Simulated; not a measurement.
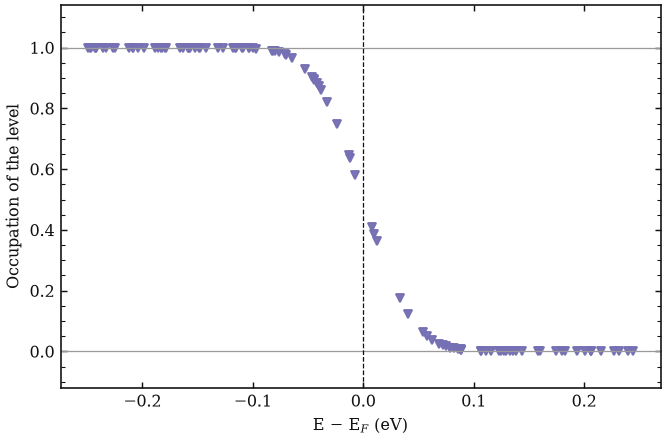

Occupations of the one-electron levels of the k mesh against their energy, from a run on VPt₃, space group I4/mmm (No. 139), 4 atoms in the cell, with the program.

### Which smearing scheme was used (Fermi-Dirac, Gaussian, Methfessel-Paxton or cold), and about what width?

Gaussian smearing with a width of 0.05 eV. The occupations stay between 0 and 1 and die off fast, as an error function; the slope at the Fermi level is 1/(√π × width).

Timing: the run behind this (4 atoms in its input) took 25 s of wall time on 4 threads of Arm Neoverse V1, with a peak memory of 0.66 GiB. The host was shared, and the program was a development build.
